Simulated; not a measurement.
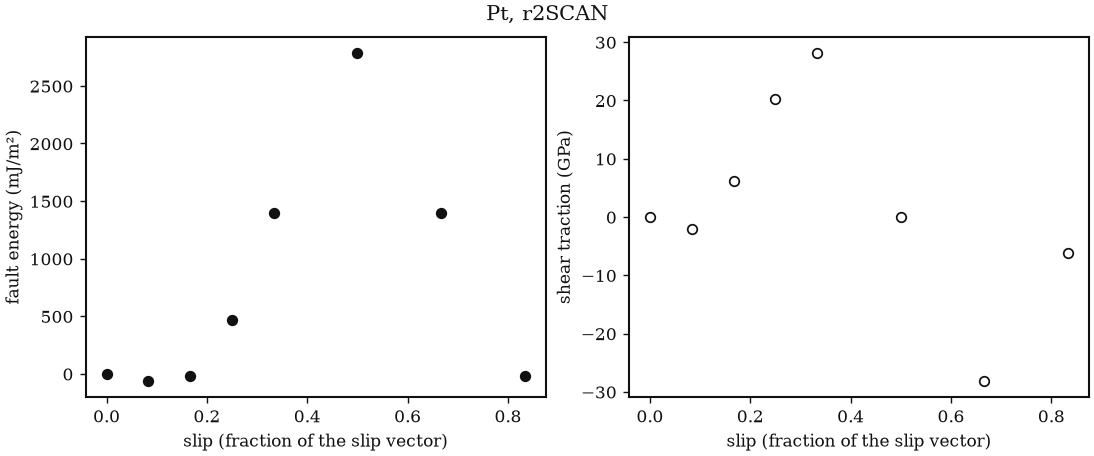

Computed with an electronic-structure code: rigid slide of a crystal across a plane by tilting cell vector c, one fault a cell, unrelaxed, by plane-wave density functional theory with PAW datasets, free energies less that of the undisturbed cell; scalar-relativistic. Level: r2SCAN, no spin polarisation.

| setting | value |
| --- | --- |
| wave cutoff | 500 eV |
| k mesh | 23×23×7 |
| occupations | Gaussian |
| smearing width | 0.15 eV |
| k shift | (0, 0, 0) (mesh steps) |
| start | relaxed |
| height of the cut | 0 (fraction of cell vector c) |
| slip vector | (1, -1) (multiples of cell vectors a and b) |

Starting cell:
```
CELL_PARAMETERS angstrom
-1.56949 1.56949 -1.56949
-1.56949 -1.56949 1.56949
0.00000 6.27795 6.27795
ATOMIC_POSITIONS crystal
Pt 0.00000 0.00000 0.87500
Pt 0.50000 0.50000 0.12500
Pt 0.00000 0.00000 0.37500
Pt 0.50000 0.50000 0.62500
```

**Figure.** Fault energy and shear traction against slip for Pt, space group Im-3m (No. 229).

The points at slip 0.6667 and 0.8333 follow from computed ones by symmetry.

The highest fault energy among the points, a lower bound to the barrier to rigid slip along this vector, is 2780 mJ/m² at slip 0.5; at slip 0.0833 the energy lies below that of the undisturbed crystal (−58.6 mJ/m²), which is therefore not the lowest state along this slip. The shear traction goes from 0.00 GPa at slip 0.0000 to −6.10 GPa at 0.8333, not monotonically, with a high of 28.07 GPa at 0.3333 and a low of −28.07 GPa at 0.6667.

Run times: 6 of the runs behind this (r2SCAN single point; inputs of 4 atoms) needed 29 to 45 s of wall time each (median 42 s), on 2 threads of AMD EPYC 9R45 (Zen 5). Launch command: `dft run input.yaml --threads 2 --pin off --max-ram 5120MiB --backend cpu --events-out ev --progress --plain --runs-dir out`. The hosts were shared, so the times are rough. The program was a development build.
